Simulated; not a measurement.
## Cu3Pd: 5 runs along one coordinate

System: Cu3Pd (P4/mmm, 4 atoms in the cell).
Method: Kohn-Sham DFT of a periodic cell, PBEsol, built-in PAW, no spin polarisation.

The 5 runs differ only in the geometry, by an even scaling of the cell at fixed fractional positions. The structure derives from an entry of the Crystallography Open Database.

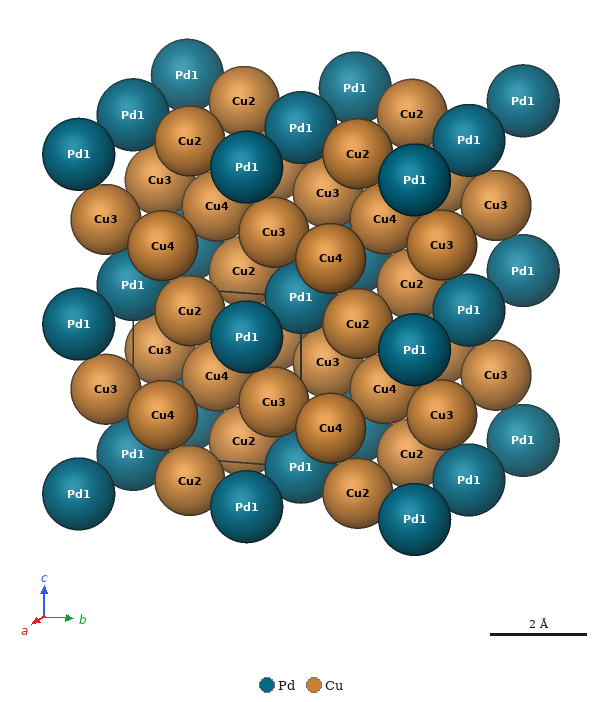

Figure 1. The structure of run 3 (spheres-only view of the cell of the calculation, repeated 2 × 2 × 2, seen slightly off an axis; atoms are numbered from 1 in the order of the input).

### Input of run 3
```yaml
crystal:
  lattice:
    - [3.697, 0.0, 0.0]
    - [0.0, 3.697, 0.0]
    - [0.0, 0.0, 3.659]
  atoms:
    - { symbol: Pd, position: [0.0, 0.0, 0.0] }
    - { symbol: Cu, position: [0.5, 0.5, 0.0] }
    - { symbol: Cu, position: [0.5, 0.0, 0.5] }
    - { symbol: Cu, position: [0.0, 0.5, 0.5] }
hamiltonian:
  xc: pbesol
  pseudopotentials: { kind: paw }
kpoints:
  mp_grid: { grid: [7, 7, 7] }
scf:
  occupations: { method: fermi_dirac, width: 0.05 }
output:
  forces: true
  stress: true
  eigenvalues: true
```

Command:
```bash
dft run input.yaml --threads 2 --pin off --max-ram 5632MiB --backend cpu --events-out ev --progress --plain --runs-dir out
```

Run 2 differs from it as follows:
```diff
-    - [3.697, 0.0, 0.0]
-    - [0.0, 3.697, 0.0]
-    - [0.0, 0.0, 3.659]
+    - [3.6470344155, 0.0, 0.0]
+    - [0.0, 3.6470344155, 0.0]
+    - [0.0, 0.0, 3.609547992]
```

### Results, with one run withheld

```csv
run,volume per atom (Å³),"free energy per atom, from the lowest run given (meV)",pressure (GPa)
1,11.752,6.74,7.50
2,12.003,?,?
3,12.503,0.00,−3.92
4,12.753,8.46,−6.86
5,13.253,37.83,−11.75
```

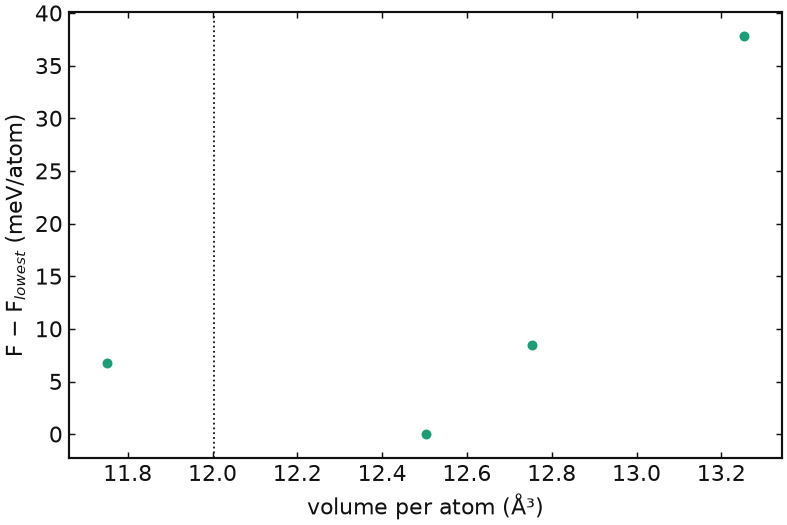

Figure 2. Free energy per atom of the runs given; the dotted line marks run 2.

What should run 2 give?

A quadratic polynomial in V^(−2/3) (the Birch–Murnaghan form), fitted to the 4 runs given, misses them by at most 0.08 meV per atom. With x = V^(−2/3) − 0.18521 Å⁻², it reads F = 1.1617 − 2755.2 x + 4.1578e+05 x² (meV per atom). At run 2 it gives −1.33 meV per atom, and the run itself gives −1.56. The slope of the fit gives a pressure −dF/dV of 3.15 GPa there, and the run prints 3.21 GPa. The two needn't agree exactly: the fit is approximate, and the printed stress carries an error of its own. The fit has its minimum at 12.217 Å³ per atom, where V d²F/dV² gives 172 GPa. Cell shape and fractional positions are held, so this is the stiffness under even scaling; the relaxed bulk modulus wasn't computed.

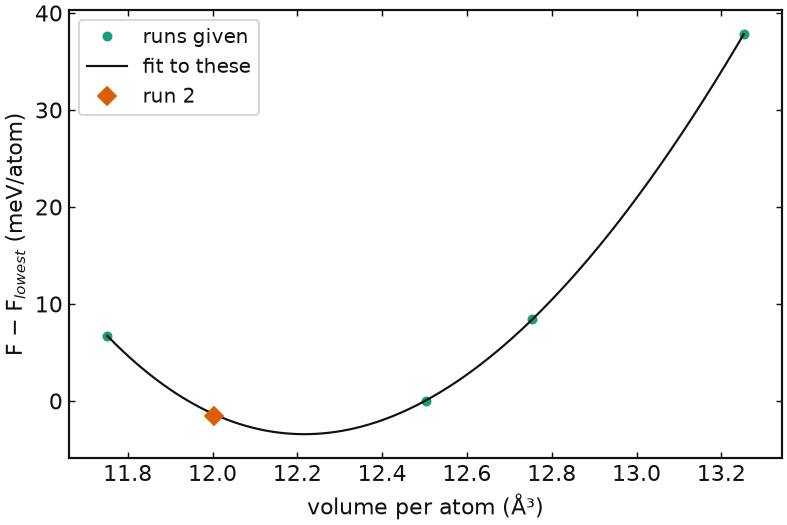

Figure 3. The fit and the withheld run.

### Output, shortened to warnings, some set-up lines, iterations and results (run 2)
```
Basis set: ecut = 420 eV, 941 PW (Γ), exchange–correlation on 50×50×50 points (8 copies of the dense FFT grid, shifted against one another)
Symmetry: 16 space group operations
k-points: 40 of 343
Initial density: superposition of atomic densities (neutral atoms: chi_scale 0, normalization atom), corrected by the library's trained network
[...]
SCF iter   1: F=—  HF=-26673.358010 eV  |F-HF|=—  |Δ(HF+E_count)|=         —  Δρ=1.86e-2  dr2=8.91e-2  ethr=1.77e-3  ⟨swp⟩=6.1  Hψ=6617  notcnv=0  defer=2
SCF iter   2: F=—  HF=-26673.338967 eV  |F-HF|=—  |Δ(HF+E_count)|=   1.90e-2  Δρ=2.49e-3  dr2=1.82e-3  ethr=1.19e-4  ⟨swp⟩=2.0  Hψ=3204  notcnv=0  defer=80
SCF iter   3: F=—  HF=-26673.338104 eV  |F-HF|=—  |Δ(HF+E_count)|=   8.64e-4  Δρ=2.09e-3  dr2=1.48e-3  ethr=2.43e-6  ⟨swp⟩=2.3  Hψ=2855  notcnv=0  defer=80
SCF iter   4: F=—  HF=-26673.337632 eV  |F-HF|=—  |Δ(HF+E_count)|=   4.72e-4  Δρ=2.60e-4  dr2=4.58e-5  ethr=1.98e-6  ⟨swp⟩=2.5  Hψ=2473  notcnv=0  defer=80
SCF iter   5: F=—  HF=-26673.337689 eV  |F-HF|=—  |Δ(HF+E_count)|=   5.72e-5  Δρ=1.09e-4  dr2=8.28e-6  ethr=6.11e-8  ⟨swp⟩=2.0  Hψ=2571  notcnv=0  defer=80
SCF iter   6: F=—  HF=-26673.337689 eV  |F-HF|=—  |Δ(HF+E_count)|=   4.10e-7  Δρ=3.38e-5  dr2=7.07e-7  ethr=1.10e-8  ⟨swp⟩=2.4  Hψ=2883  notcnv=0  defer=80
SCF iter   7: F=—  HF=-26673.337689 eV  |F-HF|=—  |Δ(HF+E_count)|=   5.19e-8  Δρ=1.99e-5  dr2=2.01e-7  ethr=1.33e-10  ⟨swp⟩=7.6  Hψ=7849  notcnv=0
SCF iter   8: F=-26673.337688 eV  HF=-26673.337689 eV  |F-HF|=7.43e-8  |Δ(HF+E_count)|=   3.79e-8  Δρ=1.21e-5  dr2=5.54e-8  ethr=1.33e-10  ⟨swp⟩=4.3  Hψ=6201  notcnv=0
SCF 1 converged in 8 iterations: F = -26673.337688 eV  dr2 = 5.54e-8
SCF converged after 8 iterations
Free energy (F): -26673.337688 eV
Harris-Foulkes:  -26673.337689 eV  (|F-HF|=7.43e-8)
Internal energy: -26673.326544 eV  (E = F + TS)
E sigma→0 (E₀):  -26673.332116 eV
Entropy (-TS):   -0.011145 eV (-2.786 meV/atom)
Fermi energy:    18.397184 eV
--- Per-component energies (eV) ---
  E_band       = -1133.976654
  E_kinetic    = 1417.974610
  E_local      = -13714.133515  (includes V_loc(G=0)·N_el)
  E_nonlocal   = 1396.199443
  E_hartree    = 6003.504599
  E_xc         = -436.430454
  E_vxc        = -559.574686  (∫ρ·V_xc dr)
  E_paw        = -8565.811852  (= ΣΔE_a)
  E_vpaw       = -1681.455591  (= ΣTr[D̂ρ^β])
  E_aug_tail   = 0.000867  (compensation charges beyond the density's cutoff)
  E_ewald      = -12775.551372
  E_core_change = 0.921131  (= ΣΔE_core)
  E_smearing   = -0.011145  (= −TS)
  E_closure    = 0.000000  (closes the sum)
  Σ components = -26673.337688   (vs F -26673.337688, Δ=0.00e0)
--- Forces (eV/Å), atoms counted from 1 ---
  atom   1  Pd    -0.00000000     0.00000000     0.00000000
  atom   2  Cu    -0.00000000    -0.00000000     0.00000000
  atom   3  Cu    -0.00000000     0.00000000     0.00000000
  atom   4  Cu     0.00000000     0.00000000     0.00000000
  max |Σ_I F_I| component: 0.00e0 eV/Å
--- Stress (GPa, compression-positive) ---
        3.018083       0.000000       0.000000
        0.000000       3.018083       0.000000
        0.000000       0.000000       3.599591
  P = ⅓ Tr σ = 3.2119 GPa (32.119 kbar)
```
